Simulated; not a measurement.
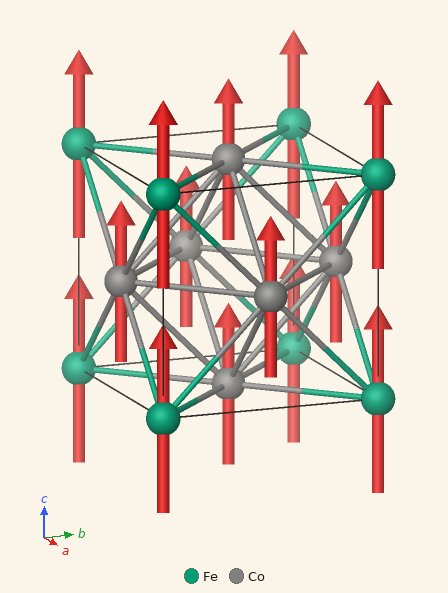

A ball-and-stick rendering, viewed slightly off an axis. One simulation cell is framed, with atoms on its boundary repeated. Arrows are the site magnetic moments above 0.25 μB; longer means larger, and red and blue are up and down (without spin-orbit coupling the axis itself is arbitrary).

This is the state reached for FeCo$_{3}$. Calculation details: DFT PBE, scalar-relativistic, plane waves, PAW; plane waves up to 420 eV, a 12×12×12 k-point grid, Gaussian smearing of 0.1 eV, collinear spins.

Q: What is the magnetic arrangement?

A: Ferromagnetic (within this cell). Site moments: 1 Fe +2.7 μB and 3 Co +1.7 μB. The net spin moment of the whole cell is 7.6 μB, including what lies between the atoms and on sites without an arrow.

The initial geometry was a structure listed in the Materials Project. The cell was then strained or its atoms displaced on purpose. The program was used for an electronic-structure calculation on it.

At this level of theory the cell isn't at rest (stretched, at -5 GPa), so its distances can differ from those at equilibrium, the more so the softer the solid, and its magnetic state may change on relaxation.

Timing: the PBE single point behind this (4 atoms in its input) took 35 s on one thread of Intel Xeon Platinum 8259CL (Skylake/Cascade Lake), with a peak memory of 0.65 GiB. The command was `dft run input.yaml --threads 1 --pin off --max-ram 2560MiB --backend cpu --events-out ev --progress --plain --runs-dir out`. The host was shared, so the time is rough. The program was a development build.
